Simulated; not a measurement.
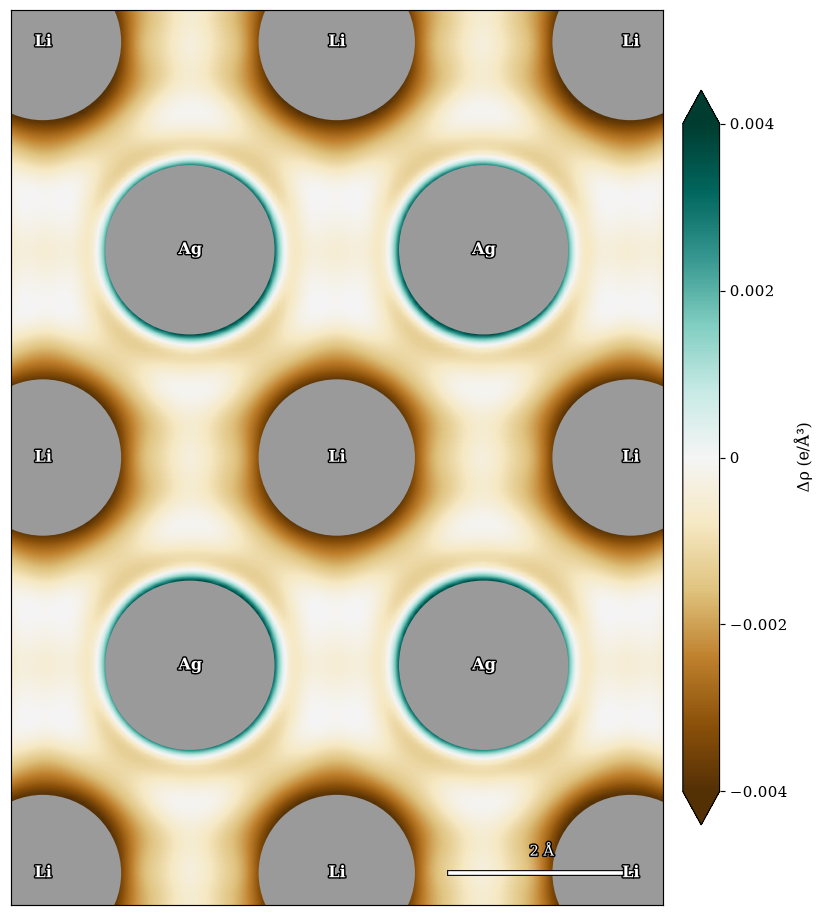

LiAg: difference of two self-consistent densities at the same geometry, ρ(r2SCAN) − ρ(PBE), on the (011̄) plane of the conventional cell. Grey discs cover the cores, where the PAW densities can't be compared. Cores are masked to 0.8 Å (Li) and 0.9 Å (Ag).

Space group Pm-3m.

Both runs: unnamed code, scalar-relativistic, plane waves and PAW, same cutoff, k-points and PAW files (made with PBE).

Question: What differs between the two levels of theory?

Answer: Against PBE, and outside the masked cores, the largest gain lies at the edge of the masked core of Ag, and the largest loss lies at the edge of the masked core of Li.
Bader charges are Li +0.84 and Ag −0.84 e with PBE and Li +0.85 and Ag −0.85 e with r2SCAN. Among metals such charges hang on how the charge between the atoms is shared out.
At this volume the pressure is 0 GPa with PBE and −1 GPa with r2SCAN.

Run times: 19 s (r2SCAN) and 17 s (base cell), on 1 thread of Intel(R) Xeon(R) Platinum 8259CL CPU @ 2.50GHz (Skylake/Cascade Lake) (shared host).
